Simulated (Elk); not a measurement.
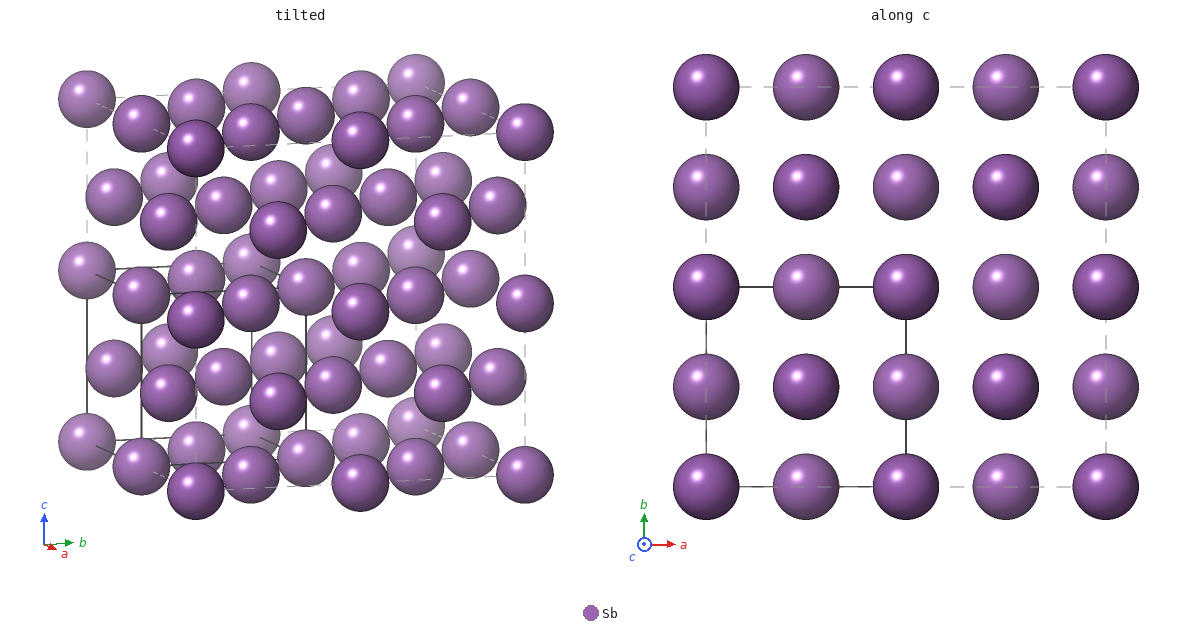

A spheres-only rendering, viewed slightly off an axis and along the c axis. Solid lines give the conventional unit cell, repeated here 2×2×2 times. Cell: a = 4.610 Å, b = 4.610 Å, c = 4.610 Å, α = 90.00°, β = 90.00°, γ = 90.00°.

Explain the picture.

- The element is antimony.
- Space group Fm-3m (No. 225), lattice face-centred cubic.
- Its structure type: face-centred cubic (Cu type).
- The cell holds four atoms.
- The coordination shell of Sb holds twelve Sb in a cuboctahedral arrangement at about 3.3 Å.

It derives from a structure as deposited in the Crystallography Open Database. Earlier steps of the study may have refined or changed the cell and positions. It was run through Elk as a DFT input.

A run of the Elk calculation behind this needed 25 s of wall time on one thread of Arm Neoverse V1. The command was `OMP_NUM_THREADS=1 elk`. The host was shared with other jobs.
